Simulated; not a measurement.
**Run report: BN, geometry relaxation**

The run: geometry relaxation of BN (slab, 6 atoms in the cell). Method and program: DFT PBE+D3(BJ), scalar-relativistic, plane waves, PAW, no spin polarisation.

The structure derives from a Materials Project entry. The input holds or restrains some coordinates. It belongs to a series of runs on one base structure; here: clean slab, lower half held. Figures and captions count atoms from 1; the log counts them from 0 in places.

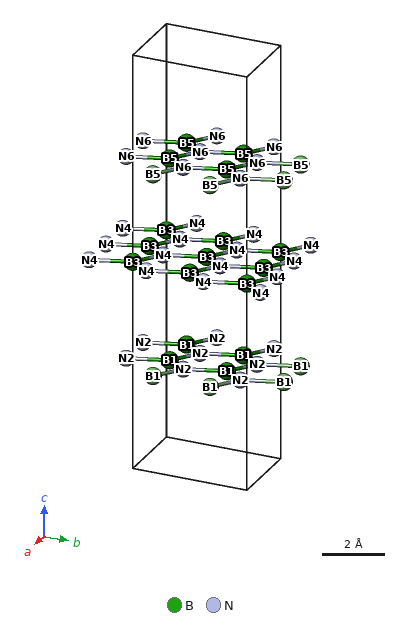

The input geometry (ball-and-stick view of the 2 × 2 repeat of the cell, with the vacuum cut short, seen slightly off an axis; neighbours outside the cell are drawn fainter; atoms are numbered from 1 in the order of the input). An atom can appear more than once, as a periodic image. Near neighbours in the periodic cell (some may lie outside the picture): B has 3 N at 1.45 Å; N has 3 B at 1.45 Å.

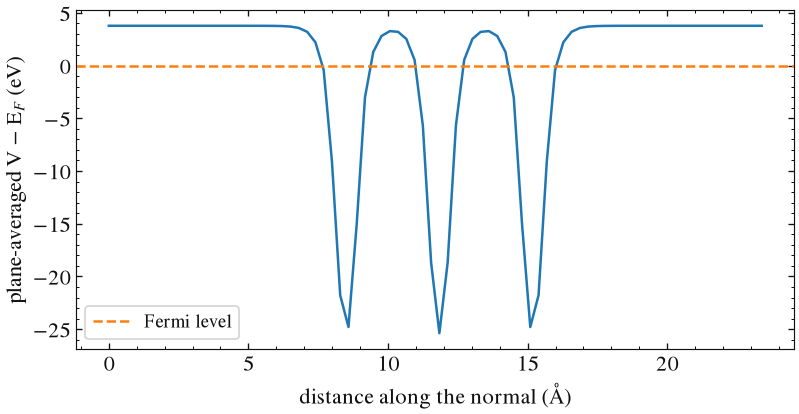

Plane average of the electrostatic potential energy of an electron across the cell, from the Fermi level. The vacuum level lies 3.78 eV above the Fermi level.

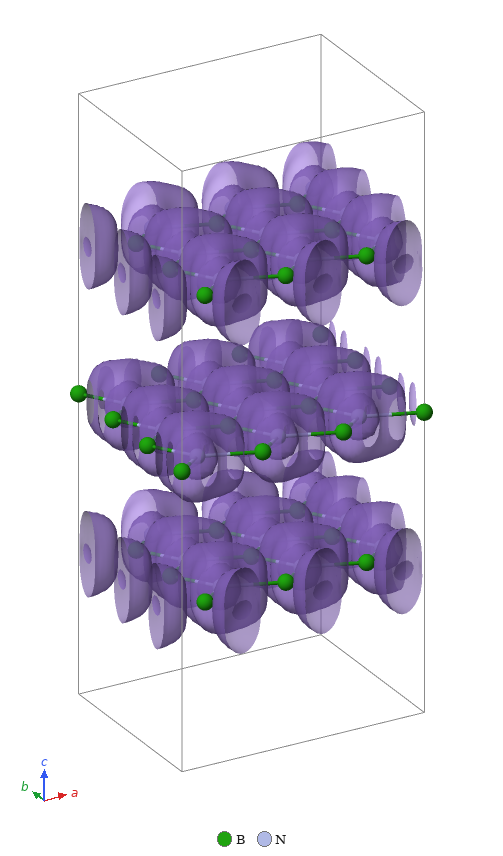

Isosurface of the ELF at 0.7 (purple), seen slightly off an axis. Core shells and regions of very low density are left out. Sticks mark near contacts. Along the contacts the grid gives the following. The fields are those of the smooth PAW valence density.

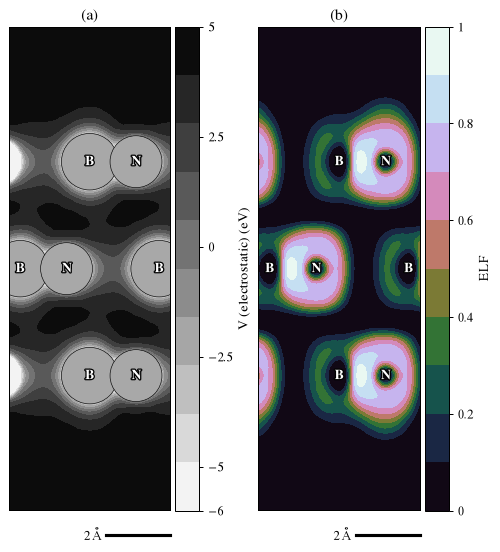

(a) electrostatic potential (local pseudopotential plus Hartree) felt by an electron; (b) electron localisation function on the (11̄0) plane of the calculation cell, a cut from vacuum to vacuum. Grey discs, where drawn, cover atomic cores. The section cuts through B and N sites. B–N (1.45 Å): the ELF peaks at about 0.95 between the atoms, which marks a shared but strongly polarised pair.

The input that produced these results follows, with the program's output.

### Input file
```yaml
crystal:
  lattice:
    - [2.5051851808, 0.0, 0.0]
    - [1.2500915904, 2.17099604, 0.0]
    - [0.0, 0.0, 23.6789643053]
  atoms:
    - { symbol: B, position: [0.4998931263, 0.4998931263, 0.3589684029] }
    - { symbol: "N", position: [0.8334068837, 0.8334068837, 0.3589684029] }
    - { symbol: B, position: [0.9998931263, 0.9998931263, 0.5] }
    - { symbol: "N", position: [0.3334068837, 0.3334068837, 0.5] }
    - { symbol: B, position: [0.4998931263, 0.4998931263, 0.6410315971] }
    - { symbol: "N", position: [0.8334068837, 0.8334068837, 0.6410315971] }
basis:
  ecutwfc: 420
kpoints:
  mp_grid: { grid: [12, 12, 1] }
hamiltonian:
  xc: pbe
  dispersion: d3bj
scf:
  occupations: { method: gaussian, width: 0.05 }
output:
  forces: true
  eigenvalues: true
  write_density: true
  write_potential: true
  elf: true
  volumetric_format: npy
relax:
  adjacent_minimum: "off"
  f_tol: 0.03
  max_steps: 70
  constraints: [{ sites: [0, 1] }]
efield:
  axis: 3
  dipole_correction: true
  ramp_width: 0.04
```

Command:
```bash
dft run input.yaml --threads 1 --pin off --max-ram 2560MiB --backend cpu --events-out ev --progress --plain --runs-dir out
```

### Output
```
Engine: dft, aarch64-unknown-linux-gnu
Pseudopotentials: kind: paw
Pseudopotential: B, paw, valence charge 3, recommended cutoff 420 eV (normal), B.paw
Pseudopotential: N, paw, valence charge 5, recommended cutoff 420 eV (normal), N.paw
Functional definition: PBE
  parameter kappa = 0.804
  parameter beta = 0.06672455060314922
  exchange = pbe_x(kappa = kappa, mu = beta*pi^2/3)
  correlation = pbe_c(beta = beta)
Crystal: 6 atoms, lattice volume = 128.784 Å³
Basis set: ecut = 420 eV, 2529 PW (Γ), exchange–correlation on 36×36×320 points (8 copies of the dense FFT grid, shifted against one another)
Bands: 18, of which v1, the nominal top of the filled ones, is band 12 counted from 1 (11 counted from 0)
Symmetry: 2 space group operations
k-points: 43 of 144 (time reversal used)
Non-local potential: B, projectors of the file, l = 0: 2, l = 1: 2, l = 2: 1
Non-local potential: N, projectors of the file, l = 0: 2, l = 1: 2, l = 2: 1
PAW form: soft (Blöchl's): semilocal exchange-correlation on the pseudo side does not see the compensation charge
PAW one-centre angular grid: B, 110 points (default); XC on 64 Gauss nodes
PAW one-centre angular grid: N, 110 points (default); XC on 64 Gauss nodes
Initial density: superposition of atomic densities (neutral atoms: chi_scale 0, normalization atom), corrected by the library's trained network
Initial wavefunctions: pseudopotential atomic-orbital guess
Functional: x = pbe(κ = 0.804, μ = 0.2195149727645171), c = pbe(β = 0.06672455060314922)
SCF iter   1: F=—  HF=-1627.931843 eV  |F-HF|=—  |Δ(HF+E_count)|=         —  Δρ=1.71e-3  dr2=4.73e-3  ethr=1.77e-3  p=0.000 e·Å  D=9.92e-15 V/Å  ΔV_dip=-0.00 eV  dr2_dipole=3.37e-9  V_vac-E_F(+/−)=3.44/3.44 eV  ⟨swp⟩=7.3  Hψ=4817  notcnv=0
efield: sawtooth ramp at fractional position 0.9800 (placed from the atoms, in the widest stretch of the axis that holds none; the zero of the levels goes with the place), width 0.0400; the density the first Hamiltonian is built on has a dipole p = 0.000 e·Å; the dipole correction subtracts the counter field D = 9.92e-15 V/Å, which shifts the + side's vacuum level by -0.00 eV against the − side's; the planar-averaged density in the ramp window peaks in size at 4.4e-5 e/Å³
preconditioner: auto → none  [insulator: Δε(μ)=3.930 eV  Ē_g=14.899 eV  σ=0.050 eV  W_gap=1.00  n_scr=14 (ndim 8)  ℏωp=16.0 eV  f_vac=0.569  D(μ)=0.00/eV (n_scr^D=0)  ε∞_Penn≈2.2]
SCF iter   2: F=—  HF=-1627.933903 eV  |F-HF|=—  |Δ(HF+E_count)|=   2.06e-3  Δρ=8.99e-4  dr2=1.39e-3  ethr=1.97e-5  p=0.000 e·Å  D=4.87e-5 V/Å  ΔV_dip=-0.00 eV  dr2_dipole=7.42e-9  V_vac-E_F(+/−)=3.76/3.76 eV  ⟨swp⟩=2.3  Hψ=1748  notcnv=0  defer=49
SCF iter   3: F=—  HF=-1627.933879 eV  |F-HF|=—  |Δ(HF+E_count)|=   2.34e-5  Δρ=5.47e-4  dr2=1.32e-4  ethr=5.79e-6  p=0.000 e·Å  D=7.01e-7 V/Å  ΔV_dip=-0.00 eV  dr2_dipole=9.68e-12  V_vac-E_F(+/−)=3.71/3.71 eV  ⟨swp⟩=2.0  Hψ=1024  notcnv=0  defer=49
SCF iter   4: F=—  HF=-1627.934194 eV  |F-HF|=—  |Δ(HF+E_count)|=   3.14e-4  Δρ=1.11e-4  dr2=1.01e-5  ethr=5.49e-7  p=0.000 e·Å  D=5.87e-6 V/Å  ΔV_dip=-0.00 eV  dr2_dipole=1.85e-10  V_vac-E_F(+/−)=3.77/3.77 eV  ⟨swp⟩=2.1  Hψ=1265  notcnv=0  defer=52
iter 5 did not close the SCF: its close was put off for the readings that it lacked (scf_convergence_deferred on its scf_iter line)
SCF iter   5: F=-1627.934206 eV  HF=-1627.934205 eV  |F-HF|=1.17e-6  |Δ(HF+E_count)|=   1.09e-5  Δρ=2.95e-5  dr2=7.71e-7  ethr=4.21e-8  p=-0.000 e·Å  D=-4.26e-6 V/Å  ΔV_dip=0.00 eV  dr2_dipole=4.79e-11  V_vac-E_F(+/−)=3.78/3.78 eV  ⟨swp⟩=2.0  Hψ=1227  notcnv=0  defer=59
SCF iter   6: F=-1627.934206 eV  HF=-1627.934206 eV  |F-HF|=5.59e-7  |Δ(HF+E_count)|=   8.06e-7  Δρ=1.00e-5  dr2=6.14e-8  ethr=3.21e-9  p=0.000 e·Å  D=2.26e-6 V/Å  ΔV_dip=-0.00 eV  dr2_dipole=2.15e-11  V_vac-E_F(+/−)=3.78/3.78 eV  ⟨swp⟩=14.6  Hψ=6567  notcnv=0
SCF 1 converged in 6 iterations: F = -1627.934206 eV  dr2 = 6.14e-8
  greatest PAW one-centre occupation: 0.797 electrons in one spin orbital (limit 2), on the N atom at site 3 (counted from 0), in its partial waves of l = 0
relax step   1: F+E_penalty+E_count = -1627.93420617 eV  Δ(F+E_penalty+E_count) = +0.000e0 eV  max|allowed force component| = 2.126e-2 eV/Å  Δτ_max = 0.0000 Å  (6 SCF iters, dr2 threshold 2.25e-5 eV, accepted)
Initial density: handed on by an earlier stage of this run
Initial wavefunctions: those handed on with the density
iter 1 solved again at ethr=2.62e-10 eV; its pass at ethr=3.10e-3 eV (dr2=6.28e-8 eV) is discarded
SCF iter   1: F=—  HF=-1627.934200 eV  |F-HF|=—  |Δ(HF+E_count)|=         —  Δρ=1.01e-5  dr2=6.31e-8  ethr=2.62e-10  p=0.000 e·Å  D=2.26e-6 V/Å  ΔV_dip=-0.00 eV  dr2_dipole=2.15e-11  V_vac-E_F(+/−)=3.78/3.78 eV  ⟨swp⟩=1.0  Hψ=2580  notcnv=0
efield: sawtooth ramp at fractional position 0.9800 (handed on by an earlier solve), width 0.0400; the density the first Hamiltonian is built on has a dipole p = 0.000 e·Å; the dipole correction subtracts the counter field D = 2.26e-6 V/Å, which shifts the + side's vacuum level by -0.00 eV against the − side's; the planar-averaged density in the ramp window peaks in size at 1.6e-7 e/Å³
preconditioner: auto → none  [insulator: Δε(μ)=3.955 eV  Ē_g=14.986 eV  σ=0.050 eV  W_gap=1.00  n_scr=14 (ndim 8)  ℏωp=16.0 eV  f_vac=0.567  D(μ)=0.00/eV (n_scr^D=0)  ε∞_Penn≈2.1]
SCF iter   2: F=-1627.934206 eV  HF=-1627.934206 eV  |F-HF|=3.10e-7  |Δ(HF+E_count)|=   5.54e-6  Δρ=4.81e-6  dr2=1.19e-8  ethr=2.62e-10  p=-0.000 e·Å  D=-1.62e-6 V/Å  ΔV_dip=0.00 eV  dr2_dipole=9.32e-12  V_vac-E_F(+/−)=3.78/3.78 eV  ⟨swp⟩=12.2  Hψ=5864  notcnv=0
SCF 2 converged in 2 iterations: F = -1627.934206 eV  dr2 = 1.19e-8
relax step   2: F+E_penalty+E_count = -1627.93420619 eV  Δ(F+E_penalty+E_count) = -2.196e-8 eV  max|allowed force component| = 2.128e-2 eV/Å  Δτ_max = 0.0000 Å  (2 SCF iters, accepted)
WARN: The output density's exchange-correlation potential varies sharply where the density is thin. Do not read a vacuum level from v_tot or v_xc, or from such a field of the output density. On a cell that repeats whose density bears no net charge and no dipole along the vacuum's axis use v_es (v_loc + v_h of the components); under efield.dipole_correction with no amplitude use v_es + v_field, which holds any external_charges[].barrier, or the levels of the report's work_function block, which leave it out; under a non-zero efield.amplitude the vacuum is tilted and has no level; on a cell that repeats and bears such a dipole with no correction it is tilted too, and efield.dipole_correction with no amplitude gives each side of its ramp a level where efield: is served; in a cell that repeats whose density bears a net charge (total_charge, or a fill off its count) it is curved and has none; of a slab under crystal.periodic whose density bears no net charge use v_es, which has a level on each side, short of where the two are joined; of another it falls or rises all the way out and has none; of a slab beside external_charges read slab_vacuum_level instead, which it has where they leave it neutral. The grid or the basis barely resolves most such structure, and the values can differ between equally converged runs; as a rule a tighter scf.convergence.dr2_threshold does not remove it. Where the density itself ripples (under the LDA too) a higher basis.ecutwfc lessens it. The files hold the spikes' plane waves up to the density's cutoff. Files: v_tot_of_output_density and the like, and their columns of v_z.tsv (output.write_potential); v_xc_of_output_density and the like, and their columns of v_comp_z.tsv (output.write_potential_components). Measured: with its Gaussian average of σ = 0.25 Å subtracted twice, the exchange-correlation potential is over 0.1 eV at 19 of the grid points where the equally averaged density (valence and model cores) is under 1e-3 e/Å³, and 0.148 eV at the most among them, at an averaged density of 4.4e-8 e/Å³. The input density's (outcome.potential() and, of a run that writes arrays, v_tot and v_xc) is over 0.1 eV, so measured, at 2 points of its own thin density, 0.110 eV at the most. See output.write_potential in the manual, Limitations
SCF converged after 2 iterations
Free energy (F): -1627.934206 eV
Harris-Foulkes:  -1627.934206 eV  (|F-HF|=3.10e-7)
Internal energy: -1627.934206 eV  (E = F + TS)
E sigma→0 (E₀):  -1627.934206 eV
Fermi energy:    0.675789 eV
Dipole field:    D = 0.000003 V/Å  (p = 0.000002 e·Å, saw-weighted, corrected)
Work function:   Φ+ = 3.7774 eV   Φ− = 3.7776 eV
Levels:          The Fermi level and band energies are counted from a zero that moves with the ramp; work functions are not
--- Per-component energies (eV) ---
  E_band       = -204.334592
  E_kinetic    = 549.742026
  E_local      = -14512.833194  (includes V_loc(G=0)·N_el)
  E_nonlocal   = 173.388862
  E_hartree    = 6998.398206
  E_xc         = -276.452380
  E_vxc        = -342.952868  (∫ρ·V_xc dr)
  E_paw        = -620.410708  (= ΣΔE_a)
  E_vpaw       = -68.478205  (= ΣTr[D̂ρ^β])
  E_aug_tail   = 0.000301  (compensation charges beyond the density's cutoff)
  E_efield     = 0.000000  (sawtooth field / dipole correction)
  E_vefield    = 0.000000  (∫n·V_field dr)
  E_ewald      = 6060.934072
  E_disp       = -0.701390  (pairwise vdW)
  E_smearing   = -0.000000  (= −TS)
  E_closure    = -0.000000  (closes the sum)
  Σ components = -1627.934206   (vs F -1627.934206, Δ=0.00e0)
--- Forces (eV/Å), atoms counted from 1 ---
  atom   1  B      0.00678334     0.00392158     0.01461673
  atom   2  N     -0.00671588    -0.00388258    -0.02128943
  atom   3  B     -0.00009513    -0.00005500     0.00000188
  atom   4  N     -0.00004165    -0.00002408    -0.00000895
  atom   5  B      0.00678315     0.00392146    -0.01461432
  atom   6  N     -0.00671552    -0.00388237     0.02127942
  max |Σ_I F_I| component: 1.47e-5 eV/Å
--- Band table (eV; the first three rows and the last of 43) ---
  k-point 0: bands = ["-19.1407", "-19.0337", "-18.9415", "-7.3155", "-6.6350", "-5.8781", "-2.7494", "-2.7280", "-2.7204", "-2.7194", "-2.7050", "-2.7037", "3.4718", "3.7585", "4.6272", "5.3449", "5.6094", "7.1692"]
  k-point 1: bands = ["-19.0058", "-18.9004", "-18.8098", "-7.1307", "-6.4566", "-5.7077", "-3.2974", "-3.2798", "-3.2781", "-2.9814", "-2.9679", "-2.9677", "3.7050", "3.9782", "4.8516", "5.5528", "5.8296", "7.3609"]
  k-point 2: bands = ["-18.6086", "-18.5080", "-18.4224", "-6.5843", "-5.9335", "-5.2140", "-4.7037", "-4.6840", "-4.6767", "-3.6096", "-3.5958", "-3.5958", "4.3634", "4.6128", "5.4985", "6.1113", "6.4581", "7.6588"]
  k-point 42: bands = ["-16.0076", "-15.9465", "-15.8995", "-10.3599", "-10.2574", "-10.1713", "-5.5581", "-5.5286", "-5.5125", "-2.7200", "-2.2907", "-1.8572", "2.6531", "3.3922", "4.2643", "8.1943", "8.4062", "8.5027"]
--- Relaxed structure (2 steps of the walk, 2 accepted, 0 SCFs on fresh bases) ---
  F+E_penalty+E_count = -1627.93420619 eV   max|allowed force component| = 2.128e-2 eV/Å
  atoms:
    - { symbol: B, position: [0.49989312629999993, 0.49989312629999993, 0.3589684029] }
    - { symbol: N, position: [0.8334068836999999, 0.8334068837, 0.3589684029] }
    - { symbol: B, position: [0.9998931262999999, 0.9998931263, 0.5] }
    - { symbol: N, position: [0.33340688369999993, 0.3334068836999999, 0.5] }
    - { symbol: B, position: [0.49989312629999993, 0.49989312629999993, 0.6410315971] }
    - { symbol: N, position: [0.8334068836999999, 0.8334068837, 0.6410315971] }
```

### Trajectory as extended XYZ (Å, eV, eV/Å), 2 frames, from step=1 to step=2
```
6
Lattice="2.5052 0.0000 0.0000 1.2501 2.1710 0.0000 0.0000 0.0000 23.6790" Properties=species:S:1:pos:R:3:forces:R:3 step=1 energy=-1627.93421
B     1.8772    1.0853    8.5000    0.0068   0.0039   0.0146
N     3.1297    1.8093    8.5000   -0.0067  -0.0039  -0.0212
B     3.7549    2.1708   11.8395   -0.0001  -0.0001   0.0000
N     1.2520    0.7238   11.8395    0.0000   0.0000   0.0000
B     1.8772    1.0853   15.1790    0.0068   0.0039  -0.0146
N     3.1297    1.8093   15.1790   -0.0067  -0.0039   0.0213
6
Lattice="2.5052 0.0000 0.0000 1.2501 2.1710 0.0000 0.0000 0.0000 23.6790" Properties=species:S:1:pos:R:3:forces:R:3 step=2 energy=-1627.93421
B     1.8772    1.0853    8.5000    0.0068   0.0039   0.0146
N     3.1297    1.8093    8.5000   -0.0067  -0.0039  -0.0213
B     3.7549    2.1708   11.8395   -0.0001  -0.0001   0.0000
N     1.2520    0.7238   11.8395    0.0000   0.0000   0.0000
B     1.8772    1.0853   15.1790    0.0068   0.0039  -0.0146
N     3.1297    1.8093   15.1790   -0.0067  -0.0039   0.0213
```

### Results in brief

| quantity | value |
| --- | --- |
| outcome | converged under the restraints of the input |
| electrons treated | 24 |
| free energy | −1627.9342 eV |
| vacuum level above the Fermi level, top face | 3.78 eV |
| vacuum level above the Fermi level, bottom face | 3.78 eV |
| Fermi energy | 0.676 eV |
| gap on the k-point mesh | 3.96 eV |
| final volume | 128.78 Å³ |
| vacuum level above the Fermi level (upper face) | 3.78 eV |
| largest force (length of the vector) at the end, held atoms and coordinates included | 0.023 eV/Å |
| hardware | 1 thread of Arm Neoverse V2, 24 GiB of memory available, shared host |
| wall time | 16 s |
| peak memory | 0.37 GiB |

### Remarks

Notes on the run: the exchange-correlation potential is rough where the density is thin.
